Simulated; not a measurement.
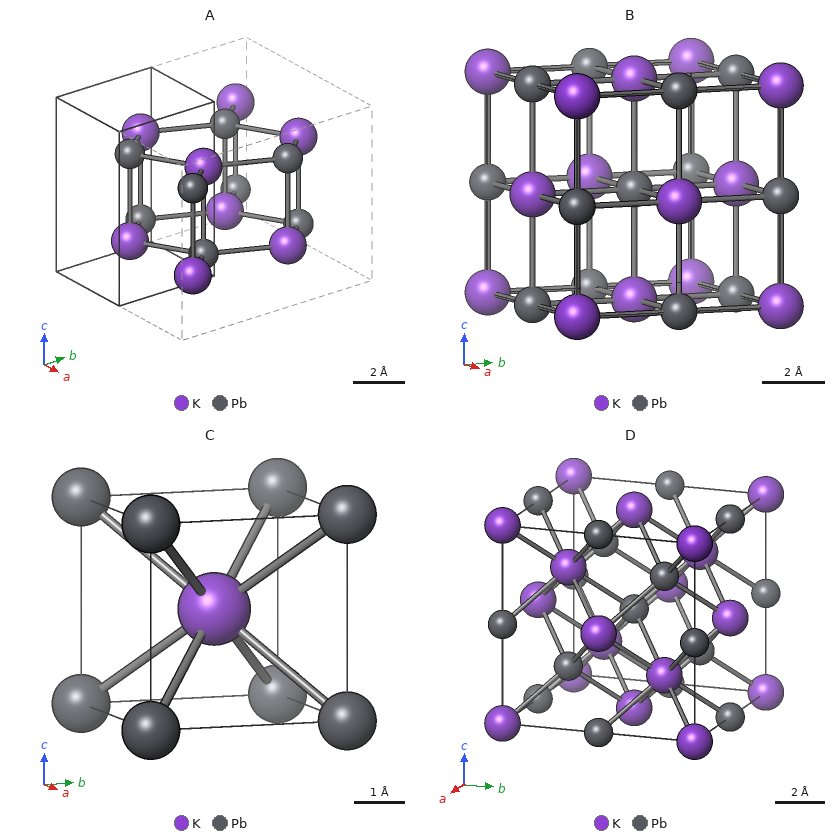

Four structures of KPb, each relaxed to rest (conventional cells in solid outline, small ones repeated, each panel with its own scale). Method: DFT PBE, scalar-relativistic, plane waves, PAW, without spin polarisation.

> Give the type and space group of each panel.

A: 4 atoms a cell on a primitive hexagonal lattice, P6_3/mmc; B: rock salt (NaCl type), Fm-3m; C: caesium chloride (CsCl, B2) type, Pm-3m; D: 16 atoms a cell on a face-centred cubic lattice, Fd-3m.

> Rank them by energy, lowest first.

D, then C (+140 meV/atom), B (+513 meV/atom) and A (+681 meV/atom), energies at zero smearing.

> Collect the results in a table.

| panel | structure | E − E(lowest) (meV/atom) | volume (Å³/atom) | gap (eV) |
| --- | --- | --- | --- | --- |
| D | Fd-3m | 0 | 36.7 | metal |
| C | Pm-3m | 140 | 37.8 | metal |
| B | Fm-3m | 513 | 46.4 | metal |
| A | P6_3/mmc | 681 | 59.5 | metal |

Some of these may be structure types tried for this composition rather than known phases, and the most stable form need not be among them. Gaps are taken on the k-mesh, the band path or extra points of each run.

Time and hardware: 4 timed runs behind this (PBE cell relaxation; inputs of 2 to 4 atoms) took 6.1 to 64 s of wall time each, on one thread of Intel Xeon 6975P-C (Granite Rapids), where recorded. Some hosts were shared with other jobs. The program was a development build.
